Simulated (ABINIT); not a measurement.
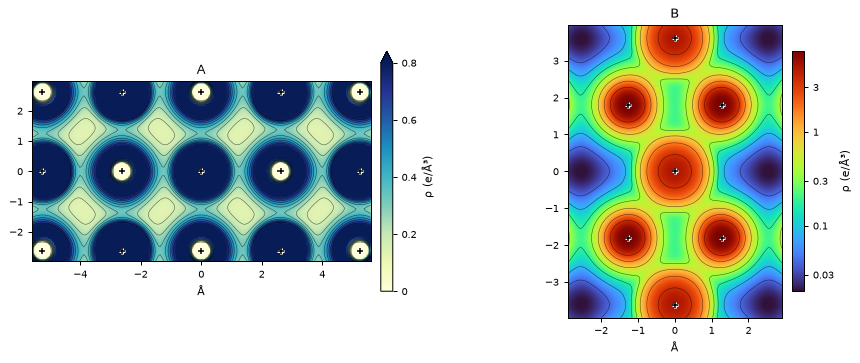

The valence charge density (pseudo) of 2 systems, each on a plane through atoms (crosses mark nuclei in the plane).

All numbers below come from Kohn-Sham DFT of a periodic cell, revPBE, JTH PAW PBE v2.0 in ABINIT.

System 1: ZrS, the (100) plane of the conventional cell. Space group Fm-3m.

```
CELL_PARAMETERS angstrom
5.25000 0.00000 0.00000
0.00000 5.25000 0.00000
0.00000 0.00000 5.25000
ATOMIC_POSITIONS crystal
Zr 0.00000 0.00000 0.00000
Zr 0.50000 0.50000 0.00000
Zr 0.50000 0.00000 0.50000
Zr 0.00000 0.50000 0.50000
S 0.50000 0.00000 0.00000
S 0.00000 0.50000 0.00000
S 0.00000 0.00000 0.50000
S 0.50000 0.50000 0.50000
```

System 2: HfO2, the (011) plane of the conventional cell. Space group Fm-3m; computed pressure about −2 GPa in this cell.

```cif
data_structure
_symmetry_space_group_name_H-M 'P 1'
_symmetry_Int_Tables_number 1
_cell_length_a 5.1150
_cell_length_b 5.1150
_cell_length_c 5.1150
_cell_angle_alpha 90.000
_cell_angle_beta 90.000
_cell_angle_gamma 90.000
_cell_volume 133.82
loop_
_atom_site_label
_atom_site_type_symbol
_atom_site_fract_x
_atom_site_fract_y
_atom_site_fract_z
_atom_site_occupancy
Hf1 Hf 0.00000 0.00000 0.00000 1
Hf2 Hf 0.50000 0.50000 0.00000 1
Hf3 Hf 0.50000 0.00000 0.50000 1
Hf4 Hf 0.00000 0.50000 0.50000 1
O1 O 0.75000 0.25000 0.25000 1
O2 O 0.25000 0.75000 0.25000 1
O3 O 0.25000 0.25000 0.75000 1
O4 O 0.75000 0.75000 0.75000 1
O5 O 0.25000 0.25000 0.25000 1
O6 O 0.75000 0.75000 0.25000 1
O7 O 0.75000 0.25000 0.75000 1
O8 O 0.25000 0.75000 0.75000 1
```

**Match each panel to its system.**

Panel A is system 1, ZrS: the plane holds Zr and S. Zr–S (2.62 Å): the density is about 0.33 e/Å³ at the midpoint. Panel B is system 2, HfO2: the plane holds Hf and O. Hf–O (2.21 Å): ρ is about 0.57 e/Å³ halfway.

Of two timed runs behind this (revPBE band structure; inputs of 2 to 3 atoms), the shorter needed 37 s of wall time and the longer 58 s, on one thread of Arm Neoverse V2. Launch command: `abinit run.abi > log 2>&1`. The hosts were shared with other jobs, which can slow a run.
